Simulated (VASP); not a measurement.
**Br: density, localisation and related maps**

```cif
data_structure
_symmetry_space_group_name_H-M 'P 1'
_symmetry_Int_Tables_number 1
_cell_length_a 2.5735
_cell_length_b 3.4400
_cell_length_c 7.1560
_cell_angle_alpha 90.000
_cell_angle_beta 90.000
_cell_angle_gamma 90.000
_cell_volume 63.35
loop_
_atom_site_label
_atom_site_type_symbol
_atom_site_fract_x
_atom_site_fract_y
_atom_site_fract_z
_atom_site_occupancy
Br1 Br 0.00000 0.00000 0.00000 1
Br2 Br 0.50000 0.50000 0.50000 1
```

Space group Immm; a cell that goes back to a database of computed crystals (as listed there, or changed since), not necessarily the ambient phase; computed pressure about −2 GPa in this cell.

These are results of VASP, Kohn-Sham DFT of a periodic cell, LDA, VASP PAW LDA potentials, minimal, not measurements.

Core electrons are frozen (PAW), and the valence fields are smoothed inside the atomic spheres.

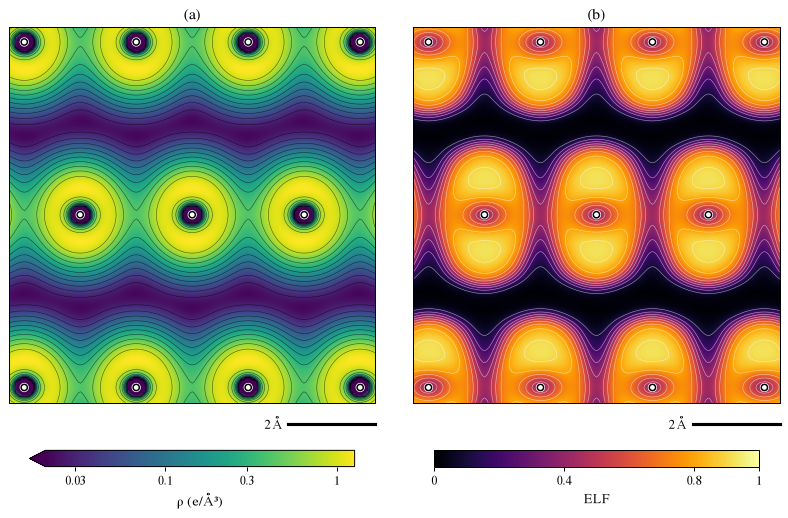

Figure 1. (a) valence charge density (pseudo); (b) ELF on the (011̄) plane of the conventional cell. Circles mark the nuclei in the plane (Br).

Describe what can be read from this map.

Answer.
- Atoms in the plane: Br.
- Br–Br (2.57 Å): ρ at the midpoint is about 0.42 e/Å³; the ELF is about 0.45 at the midpoint.
- Between the atoms the lowest density in this plane is 0.02 e/Å³.
- The ELF also peaks beside Br, away from the bonds: lone-pair regions.

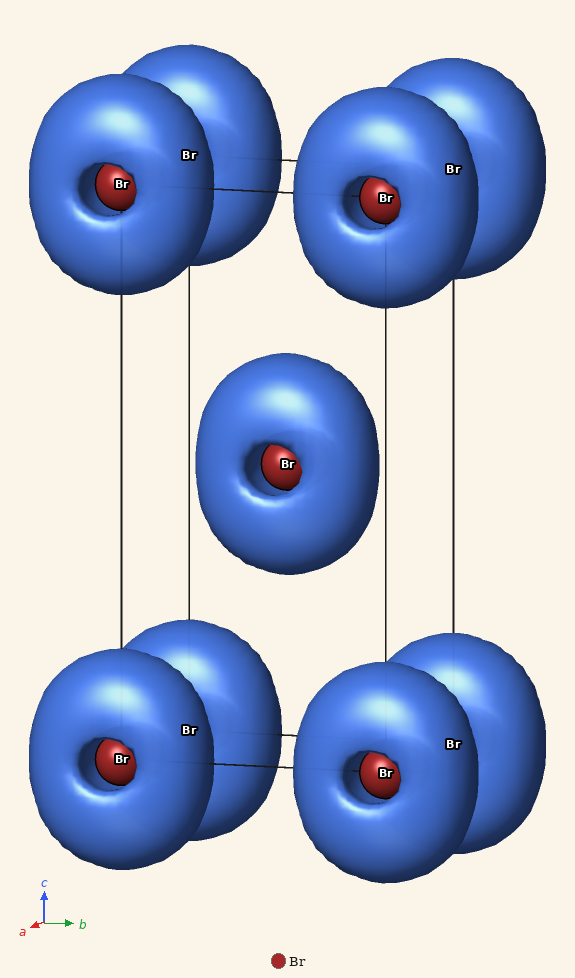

Figure 2. Isosurface of the electron localisation function at 0.8 (blue), seen slightly off an axis. Only the valence region is drawn (cores and ρ < 0.01 e/Å³ removed). Sticks mark near contacts.

Describe the localisation domains.

Answer. The surface consists of two regions wrapped around Br (the valence shell of each), counted in one cell of 2 atoms. Regions shared between cells count once.

The LDA single point behind this took 54 s of wall time on one MPI rank of AMD EPYC 9R45 (Zen 5). Command: `mpirun -np 1 vasp_std > vasp.out`. The host was shared with other jobs, which can slow a run.
